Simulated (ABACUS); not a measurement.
**CsI: band-structure run (part 2 of 2)**

CsI (Pm-3m, 2 atoms in the cell); Kohn-Sham DFT of a periodic cell, TASK, SG15 ONCV 1.2 PBE, no spin polarisation (ABACUS 3.10.1); cutoff 1115.67 eV, 4×4×4 k-mesh, fermi-dirac of 0.05 eV. The structure derives from an entry of the Crystallography Open Database.

Geometry of the input (Å; fractional positions):
```
4.5667  0.0000  0.0000
0.0000  4.5667  0.0000
0.0000  0.0000  4.5667
Cs 0.0000  0.0000  0.0000
I  0.5000  0.5000  0.5000
```

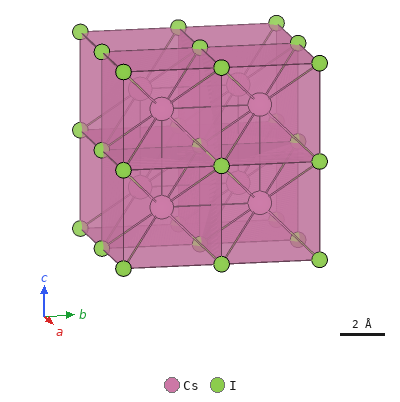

**Figure 1.** The structure (polyhedral view of the cell of the calculation, seen slightly off an axis; polyhedra are completed across the faces of the cell).

## What the program printed, continued
```
 PW ALGORITHM --------------- ION=   1  ELEC=   3--------------------------------

 Density error is 0.00403216134918
                          Error Threshold = 0.000154580721513
----------------------------------------------------------
     Energy           Rydberg                 eV
----------------------------------------------------------
 E_KohnSham     -235.5856278329      -3205.3069054350
 E_Harris       -236.4345317799      -3216.8568361683
 E_Fermi        0.7432389471         10.1122846557
----------------------------------------------------------

 PW ALGORITHM --------------- ION=   1  ELEC=   4--------------------------------

 Density error is 0.0015815908542
                          Error Threshold = 1.55083128814e-05
----------------------------------------------------------
     Energy           Rydberg                 eV
----------------------------------------------------------
 E_KohnSham     -235.5131698251      -3204.3210636635
 E_Harris       -235.9497849277      -3210.2615168917
 E_Fermi        0.7308840090         9.9441870997
----------------------------------------------------------

 PW ALGORITHM --------------- ION=   1  ELEC=   5--------------------------------

 Density error is 4.30218547553e-05
                          Error Threshold = 6.08304174693e-06
----------------------------------------------------------
     Energy           Rydberg                 eV
----------------------------------------------------------
 E_KohnSham     -235.5027890992      -3204.1798266411
 E_Harris       -235.5044551950      -3204.2024950372
 E_Fermi        0.7198173262         9.7936171553
----------------------------------------------------------

 PW ALGORITHM --------------- ION=   1  ELEC=   6--------------------------------

 Density error is 8.14993126827e-06
                          Error Threshold = 1.65468672136e-07
----------------------------------------------------------
     Energy           Rydberg                 eV
----------------------------------------------------------
 E_KohnSham     -235.5189254209      -3204.3993725609
 E_Harris       -235.4682697525      -3203.7101668356
 E_Fermi        0.7211550498         9.8118178191
----------------------------------------------------------

 PW ALGORITHM --------------- ION=   1  ELEC=   7--------------------------------

 Density error is 3.20696924162e-06
                          Error Threshold = 3.13458894934e-08
----------------------------------------------------------
     Energy           Rydberg                 eV
----------------------------------------------------------
 E_KohnSham     -235.5194665139      -3204.4067345094
 E_Harris       -235.5376631454      -3204.6543123824
 E_Fermi        0.7230713772         9.8378907905
----------------------------------------------------------

 PW ALGORITHM --------------- ION=   1  ELEC=   8--------------------------------

 Density error is 2.74376554408e-08
                          Error Threshold = 1.23344970832e-08
----------------------------------------------------------
     Energy           Rydberg                 eV
----------------------------------------------------------
 E_KohnSham     -235.5183696166      -3204.3918104556
 E_Harris       -235.5198462203      -3204.4119006804
 E_Fermi        0.7235144578         9.8439192111
----------------------------------------------------------

 PW ALGORITHM --------------- ION=   1  ELEC=   9--------------------------------

 Density error is 3.90677943488e-08
                          Error Threshold = 1.05529444003e-10
----------------------------------------------------------
     Energy           Rydberg                 eV
----------------------------------------------------------
 E_KohnSham     -235.5187088501      -3204.3964259647
 E_Harris       -235.5168314749      -3204.3708829648
 E_Fermi        0.7234344811         9.8428310733
----------------------------------------------------------

 PW ALGORITHM --------------- ION=   1  ELEC=  10--------------------------------

 Density error is 1.90529469784e-09
                          Error Threshold = 1.05529444003e-10
----------------------------------------------------------
     Energy           Rydberg                 eV
----------------------------------------------------------
 E_KohnSham     -235.5189146009      -3204.3992253473
 E_KS(sigma->0) -235.5189146009      -3204.3992253473
 E_Harris       -235.5182884242      -3204.3907057764
 E_band         -26.8284580274       -365.0198977265
 E_one_elec     -129.6238410684      -1763.6228351762
 E_Hartree      66.8876008006        910.0524964373
 E_xc           -22.6991695903       -308.8380462971
 E_Ewald        -150.0835047428      -2041.9908403115
 E_entropy(-TS) 0.0000000000         0.0000000000
 E_descf        0.0000000000         0.0000000000
 E_exx          0.0000000000         0.0000000000
 E_Fermi        0.7235596047         9.8445334665
----------------------------------------------------------

 charge density convergence is achieved
 final etot is -3204.3992253 eV
 EFERMI = 9.8445334665 eV

 STATE ENERGY(eV) AND OCCUPATIONS    NSPIN == 1
 1/3 kpoint (Cartesian) = 0.0000 0.0000 0.0000 (8121 pws)
       1       -32.3621      0.0312500
       2       -32.3621      0.0312500
       3       -32.3621      0.0312500
       4       -32.3565      0.0312500
       5       -32.3565      0.0312500
       6       -17.8006      0.0312500
       7       -7.50516      0.0312500
       8       -2.98182      0.0312500
       9       -2.98182      0.0312500
      10       -2.98182      0.0312500
      11        5.07949      0.0312500
      12        5.07949      0.0312500
      13        5.07949      0.0312500
      14        12.3671    3.83797e-24
      15        12.3671    3.83797e-24
      16        13.6014    7.29766e-35
      17        15.9038    7.32394e-55
      18        15.9038    7.32394e-55
      19        15.9038    7.32394e-55
      20        19.4571    1.00281e-85
      21        19.4571    1.00281e-85
      22        23.7317        0.00000
      23        23.7317        0.00000

 2/3 kpoint (Cartesian) = 0.054744 0.0000 0.0000 (8069 pws)
       1       -32.3622       0.187500
       2       -32.3622       0.187500
       3       -32.3621       0.187500
       4       -32.3564       0.187500
       5       -32.3558       0.187500
       6       -17.7845       0.187500
       7       -7.51025       0.187500
       8       -3.04207       0.187500
       9       -2.95082       0.187500
      10       -2.95082       0.187500
      11        4.41729       0.187500
      12        5.01468       0.187500
      13        5.01468       0.187500
      14        12.6714    5.23700e-26
      15        13.5067    2.91166e-33
      16        14.8090    1.42022e-44
      17        15.8961    5.12533e-54
      18        15.8961    5.12533e-54
      19        16.0909    1.04252e-55
      20        17.9122    1.57865e-71
      21        20.1602        0.00000
      22        20.9892        0.00000
      23        20.9892        0.00000

 3/3 kpoint (Cartesian) = 0.10949 0.0000 0.0000 (8008 pws)
       1       -32.3623      0.0937500
       2       -32.3623      0.0937500
       3       -32.3620      0.0937500
       4       -32.3564      0.0937500
       5       -32.3551      0.0937500
       6       -17.7683      0.0937500
       7       -7.51795      0.0937500
       8       -3.09007      0.0937500
       9       -2.91931      0.0937500
      10       -2.91931      0.0937500
      11        3.85216      0.0937500
      12        4.94829      0.0937500
      13        4.94829      0.0937500
      14        13.0802    7.36766e-30
      15        14.8889    1.43723e-45
      16        15.9953    3.52672e-55
      17        15.9953    3.52672e-55
      18        16.3077    6.81179e-58
      19        16.6850    3.59757e-61
      20        16.7355    1.31104e-61
      21        18.8385    7.09836e-80
      22        19.6371    8.22218e-87
      23        19.6371    8.22218e-87

------------------------------------------------------------------------------------------
 TOTAL-FORCE (eV/Angstrom)
------------------------------------------------------------------------------------------
                       Cs1         0.0000000000         0.0000000000         0.0000000000
                        I1         0.0000000000         0.0000000000         0.0000000000
------------------------------------------------------------------------------------------

----------------------------------------------------------------
 TOTAL-STRESS (KBAR)
----------------------------------------------------------------
       794.5943473601         0.0000000000        -0.0000000000
         0.0000000000       794.5943473601         0.0000000000
        -0.0000000000         0.0000000000       794.5943473601
----------------------------------------------------------------
 TOTAL-PRESSURE: 794.594347 KBAR

 --------------------------------------------
 !FINAL_ETOT_IS -3204.3992253473347773 eV
 --------------------------------------------
```

## Standard output
```
ABACUS v3.10.1

               Atomic-orbital Based Ab-initio Computation at UStc

 dft_functional readin is: MGGA_X_TASK+LDA_C_PW
 dft_functional in pseudopot file is: PBE
 Please make sure this is what you need
 dft_functional readin is: MGGA_X_TASK+LDA_C_PW
 dft_functional in pseudopot file is: PBE
 Please make sure this is what you need

%%%%%%%%%%%%%%%%%%%%%%%%%%%%%%%%%%%%%%%%%%%%%%%%%%%%%%%%%%%%%%%%%%%%%%%%%%%%%%%%%%%%%%%%%%%%%%%%%%%%%%%%%
 Warning: the number of valence electrons in pseudopotential > 1 for Cs: [Xe] 6s1
 Warning: the number of valence electrons in pseudopotential > 7 for I: [Kr] 4d10 5s2 5p5
 Pseudopotentials with additional electrons can yield (more) accurate outcomes, but may be less efficient.
 If you're confident that your chosen pseudopotential is appropriate, you can safely ignore this warning.
%%%%%%%%%%%%%%%%%%%%%%%%%%%%%%%%%%%%%%%%%%%%%%%%%%%%%%%%%%%%%%%%%%%%%%%%%%%%%%%%%%%%%%%%%%%%%%%%%%%%%%%%%

 UNIFORM GRID DIM        : 50 * 50 * 50
 UNIFORM GRID DIM(BIG)   : 50 * 50 * 50
func,idMGGA_X_TASK 707
func,idLDA_C_PW 12
 ---------------------------------------------------------
 Self-consistent calculations for electrons
 ---------------------------------------------------------
 SPIN    KPOINTS         PROCESSORS  THREADS
 1       10              4           4
 ---------------------------------------------------------
 Use plane wave basis
 ---------------------------------------------------------
 ELEMENT NATOM       XC
 Cs      1
 I       1
 ---------------------------------------------------------
 Initial plane wave basis and FFT box
 ---------------------------------------------------------
 -------------------------------------------
 SELF-CONSISTENT :
 -------------------------------------------
 START CHARGE      : atomic
 ITER       ETOT/eV          EDIFF/eV         DRHO         DKIN
 DA1     -3.19423664e+03   0.00000000e+00   2.0621e-01   4.5442e-01
 DA2     -3.20558756e+03  -1.13509234e+01   4.0191e-02   7.8037e-02
 DA3     -3.20530691e+03   2.80653238e-01   4.0322e-03   4.3374e-02
 DA4     -3.20432106e+03   9.85841772e-01   1.5816e-03   4.7640e-03
 DA5     -3.20417983e+03   1.41237022e-01   4.3022e-05   1.2912e-02
 DA6     -3.20439937e+03  -2.19545920e-01   8.1499e-06   1.4752e-03
 DA7     -3.20440673e+03  -7.36194849e-03   3.2070e-06   9.4220e-04
 DA8     -3.20439181e+03   1.49240538e-02   2.7438e-08   4.9492e-04
 DA9     -3.20439643e+03  -4.61550916e-03   3.9068e-08   1.9792e-04
 DA10    -3.20439923e+03  -2.79938260e-03   1.9053e-09   1.7346e-04
----------------------------------------------------------------
 TOTAL-STRESS (KBAR)
----------------------------------------------------------------
       794.5943473601         0.0000000000        -0.0000000000
         0.0000000000       794.5943473601         0.0000000000
        -0.0000000000         0.0000000000       794.5943473601
----------------------------------------------------------------
 TOTAL-PRESSURE: 794.594347 KBAR
```

## Key numbers

| quantity | value |
| --- | --- |
| outcome | converged |
| space group (tolerance 0.01 Å) | Pm-3m (221) |
| electrons treated | 26 |
| free energy | −3204.3992 eV |
| Fermi energy of the self-consistent step | 9.845 eV |
| gap on the k-point mesh | 7.23 eV |
| pressure | 79.46 GPa |
| largest force (length of the vector) | under 0.001 eV/Å |

## Notes

The cell is under a pressure of 79 GPa at this level, so it is not at its volume of zero pressure.

Hardware: 4 MPI ranks of Intel Xeon 6975P-C (Granite Rapids). The host was shared with other jobs.
